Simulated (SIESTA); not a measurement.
**Energy of MgTe along an even scaling of the cell**

System: MgTe (P6₃/mmc, 4 atoms in the cell).
Method: Kohn-Sham DFT of a periodic cell, PBEsol, PseudoDojo 0.4 standard, converted to PSML, no spin polarisation (SIESTA 5.4.2).

The 7 runs differ only in the geometry, by an even scaling of the cell at fixed fractional positions. The structure derives from a Materials Project entry.

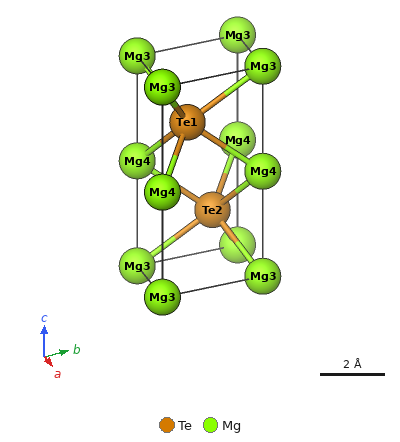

Figure 1. The structure of run 4 (ball-and-stick view of the cell of the calculation, seen slightly off an axis; atoms are numbered from 1 in the order of the input). An atom can appear more than once, as a periodic image.

**Input of run 4**
```
SystemName                      MgTe
SystemLabel                     MgTe
NumberOfSpecies                 2
NumberOfAtoms                   4
%block ChemicalSpeciesLabel
  1  52 Te
  2  12 Mg
%endblock ChemicalSpeciesLabel

LatticeConstant                 1.0 Ang
%block LatticeVectors
     4.2142942202     0.0000000000     0.0000000000
    -2.1071471101     3.6496858537     0.0000000000
     0.0000000000     0.0000000000     6.8621117800
%endblock LatticeVectors
AtomicCoordinatesFormat         Fractional
%block AtomicCoordinatesAndAtomicSpecies
     0.6666666667     0.3333333333     0.7500000000  1  Te
     0.3333333333     0.6666666667     0.2500000000  1  Te
     0.0000000000     0.0000000000     0.0000000000  2  Mg
     0.0000000000     0.0000000000     0.5000000000  2  Mg
%endblock AtomicCoordinatesAndAtomicSpecies

%block kgrid.MonkhorstPack
    7   0   0  0.0
    0   7   0  0.0
    0   0   4  0.0
%endblock kgrid.MonkhorstPack
XC.Functional                   GGA
XC.Authors                      PBEsol
PAO.BasisSize                   DZP
PAO.EnergyShift                 0.003 Ry
Mesh.Cutoff                     800 Ry
OccupationFunction              FD
ElectronicTemperature           0.05 eV
MaxSCFIterations                120
SCF.MustConverge                false
SCF.Mixer.Method                Pulay
SCF.Mixer.Weight                0.25
SCF.Mixer.History               8
SCF.DM.Tolerance                5.0e-05
SCF.H.Tolerance                 1.0e-03 eV
WriteForces                     true
Charge.Mulliken                 end
%block PAO.Basis
  Te 4
  n=5 0 2
    5.613 0.000
  n=5 1 2
    7.253 0.000
  n=4 2 2
    3.260 0.000
  n=5 2 1
    7.253
  Mg 4
  n=2 0 2
    2.604 0.000
  n=3 0 2
    8.229 0.000
  n=2 1 2
    2.943 0.000
  n=3 1 1
    8.229
%endblock PAO.Basis
```

Command:
```bash
siesta MgTe.fdf > MgTe.out 2>&1
```

Run 5 differs from it as follows:
```diff
-     4.2142942202     0.0000000000     0.0000000000
-    -2.1071471101     3.6496858537     0.0000000000
-     0.0000000000     0.0000000000     6.8621117800
+     4.2422042668     0.0000000000     0.0000000000
+    -2.1211021334     3.6738566631     0.0000000000
+     0.0000000000     0.0000000000     6.9075575533
```

**Results, with one run withheld**

| run | volume per atom (Å³) | free energy per atom, from the lowest run given (meV) | pressure (GPa) | gap on the mesh (eV) |
| --- | --- | --- | --- | --- |
| 1 | 24.803 | 17.08 | 3.67 | 1.00 |
| 2 | 25.331 | 7.32 | 2.31 | 1.01 |
| 3 | 25.859 | 1.78 | 1.10 | 1.01 |
| 4 | 26.386 | 0.00 | 0.03 | 1.01 |
| 5 | 26.914 | ? | ? | ? |
| 6 | 27.442 | 6.03 | −1.81 | 1.01 |
| 7 | 27.969 | 13.32 | −2.59 | 1.01 |

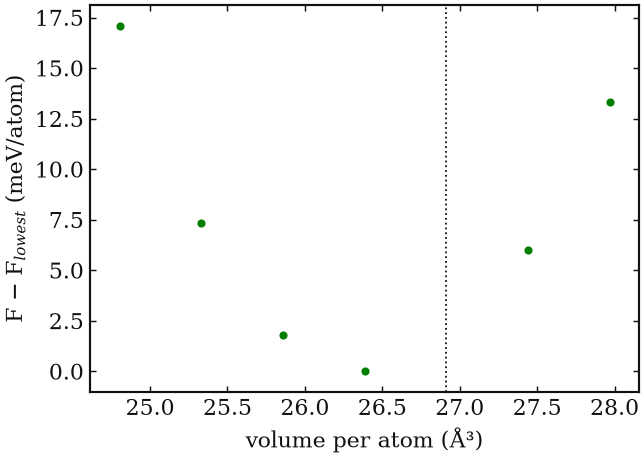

Figure 2. Free energy per atom of the runs given; the dotted line marks run 5.

Fit the runs given and predict run 5.

A cubic polynomial in V^(−2/3) (the Birch–Murnaghan form), fitted to the 6 runs given, misses them by at most 0.03 meV per atom. With x = V^(−2/3) − 0.11319 Å⁻², it reads F = 0.085133 + 590.53 x + 7.4148e+05 x² + 1.2871e+06 x³ (meV per atom). At run 5 it gives 1.51 meV per atom, and the run itself gives 1.50. The slope of the fit gives a pressure −dF/dV of −0.94 GPa there, and the run prints −0.93 GPa. The fit has its minimum at 26.399 Å³ per atom, where V d²F/dV² gives 50.8 GPa. Cell shape and fractional positions are held, so this is the stiffness under even scaling; the relaxed bulk modulus wasn't computed.

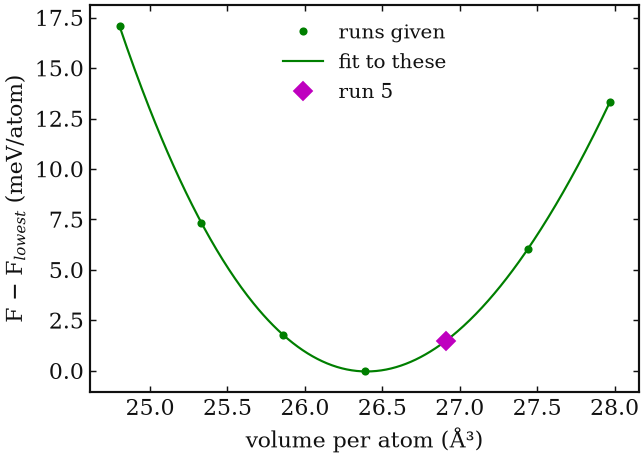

Figure 3. The fit and the withheld run.

**Some lines of the output (run 5)**
```
[...]
outcell: Cell volume (Ang**3)        :    107.6560
stepf: Fermi-Dirac step function
siesta: Etot    =     -8925.858503
siesta: FreeEng =     -8925.858503
        iscf     Eharris(eV)        E_KS(eV)     FreeEng(eV)     dDmax    Ef(eV) dHmax(eV)
siesta: E_KS(eV) =            -8926.2437
siesta: E_KS - E_eggbox =     -8926.2437
siesta: Etot    =     -8926.243702
siesta: FreeEng =     -8926.243704
siesta:         Fermi =      -4.217360
siesta: Cell volume =        107.656014 Ang**3
    Orbital volume contribution        =           3.872223 eV
```

Notes: Points of doubt noted for this run: mulliken charges of long orbitals. With a small basis of atomic orbitals these values can differ much from converged plane-wave results.

Run times: 7 timed runs behind this (PBEsol single point; inputs of 4 atoms) took 34 to 45 s of wall time each (median 39 s), on one thread of Intel Xeon 6975P-C (Granite Rapids). Launch command of the longest: `siesta < MgTe.fdf > MgTe.out 2>&1`. The hosts were shared, so the times are rough.
